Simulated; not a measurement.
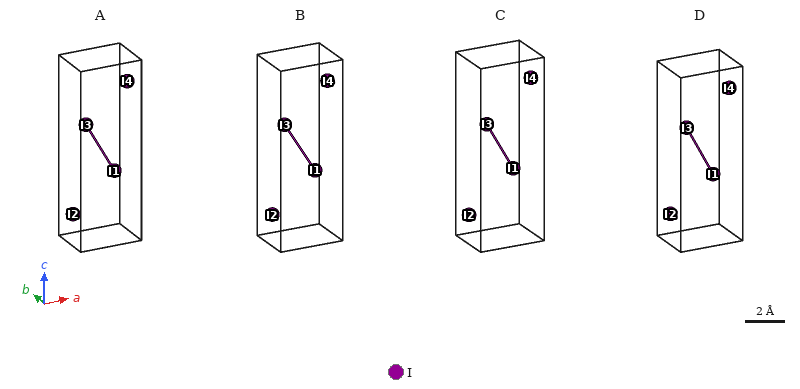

4 geometries from one relaxation of a crystal of I (set up in Cmce), in shuffled order. Style: ball-and-stick. Shown: the cell of the calculation, slightly off an axis.

The run lets cell and atoms move.

Method: Kohn-Sham DFT of a periodic cell, PBE with D3(BJ), built-in PAW. Set-up: plane-wave cutoff 420 eV; k-point mesh 7 × 7 × 3; occupations fermi-dirac; smearing width 0.05 eV; no spin polarisation; cell and atoms relaxed; force threshold 0.01 eV/Å; at most 40 steps.

Question: Order the frames from highest to lowest energy.

Answer: C, D, B, A. They are steps 0, 1, 2, 7, at +0.168 eV per cell of the calculation, +0.107 eV per cell of the calculation, +41.8 meV per cell of the calculation relative to the last. The largest moves relative to the cell, 0.12 Å, are those of I1, I2, I3 and I4. I4 goes along [−3 3 −1]. Cell: a = b 4.353 → 4.301 Å (−1.2 %), c 9.793 → 9.636 Å (−1.6 %), γ 66.8° → 62.9°. Volume −6.9 %. Among the contacts that change: I1–I3 2.678 → 2.818 Å. The space group stays Cmce (No. 64). After 6 accepted moves (7 points after the start) the energy has fallen by 0.168 eV per cell of the calculation. The largest force component goes from 0.76 to 0.0025 eV/Å. The pressure goes from 0.46 to 0.01 GPa. The SCF was repeated once at an unchanged geometry on a basis and grid sized afresh for the cell, which shifted the energy by 1.3 meV per cell of the calculation at most. Cost: 24 s on 2 threads of Intel(R) Xeon(R) Platinum 8488C (Sapphire Rapids), on a shared host, peak memory 0.57 GiB.
